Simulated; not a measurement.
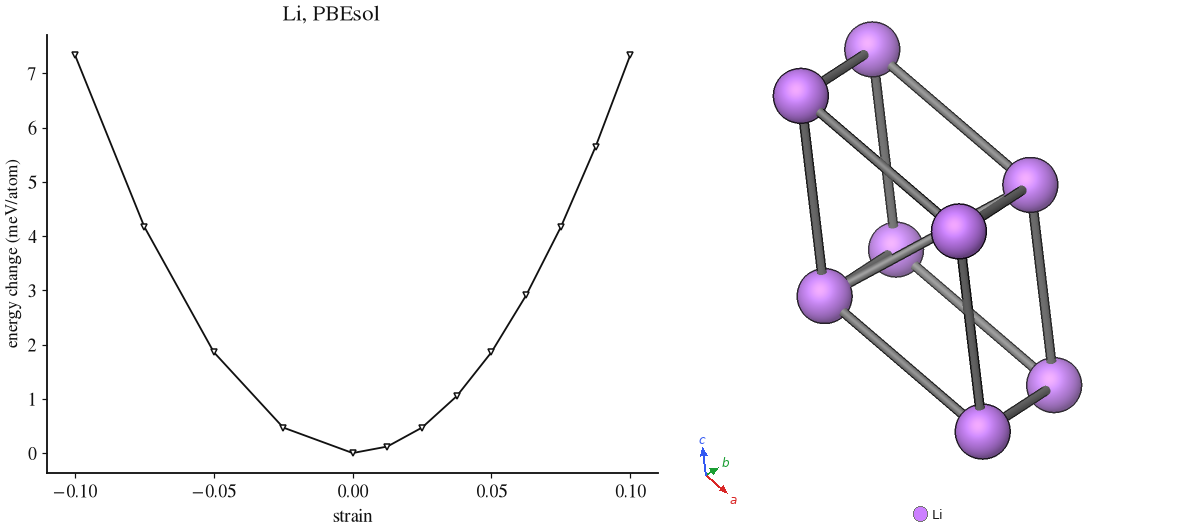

The plot gives the computed energy change against strain for Li, space group Im-3m (No. 229). The cell is drawn beside the plot.

The given structure:
```xyz
1
Lattice="-1.7500 1.7500 1.7500 1.7500 -1.7500 1.7500 1.7500 1.7500 -1.7500" Properties=species:S:1:pos:R:3 pbc="T T T"
Li    0.0000    0.0000    0.0000
```

Computed with an electronic-structure code: homogeneous strain of a crystal along one Voigt pattern with engineering shear, fractional coordinates fixed, by plane-wave density functional theory with PAW datasets, free energies less that of the undisturbed cell, pressure positive in compression; scalar-relativistic. Level: PBEsol, no spin polarisation.

```tsv
setting	value
wave cutoff	420 eV
k mesh	20×20×20
occupations	Gaussian
smearing width	0.15 eV
k shift	(0, 0, 0) (mesh steps)
start	as given
strain pattern	(0, 0, 0, 1, 0, 0) (xx yy zz yz xz xy with engineering shear)
```

The points at strain −0.075, −0.025, 0.05 and 0.1 follow from computed ones by symmetry.

From this curve and the settings, what does the calculation give for the tensile stress summed over the strain pattern and pressure at the same points?

The tensile stress summed over the strain pattern rises from −1.114 GPa at strain −0.1000 to 1.114 GPa at 0.1000, and changes sign near 0.000. The pressure goes from −0.681 GPa at strain −0.1000 to −0.681 GPa at 0.1000, not monotonically, with a low of −0.714 GPa at 0.0000.

```
 strain  tensile stress summed over the strain pattern (GPa)  pressure (GPa)
-0.1000                                               -1.114          -0.681
-0.0750                                               -0.848          -0.697
-0.0500                                               -0.573          -0.707
-0.0250                                               -0.288          -0.713
 0.0000                                                0.000          -0.714
 0.0125                                                0.144          -0.714
 0.0250                                                0.288          -0.713
 0.0375                                                0.432          -0.710
 0.0500                                                0.573          -0.707
 0.0625                                                0.713          -0.702
 0.0750                                                0.848          -0.697
 0.0875                                                0.982          -0.690
 0.1000                                                1.114          -0.681
```

Note: reference crystal is not relaxed.

Run times: 9 of the runs behind this (PBEsol single point) took 1.9 to 13 s of wall time each (median 9.6 s), on one thread of Arm Neoverse V1 or Arm Neoverse V2. Launch command: `dft run input.yaml --threads 1 --pin off --max-ram 2560MiB --backend cpu --events-out ev --progress --plain --runs-dir out`. The hosts were shared, and the program was a development build.
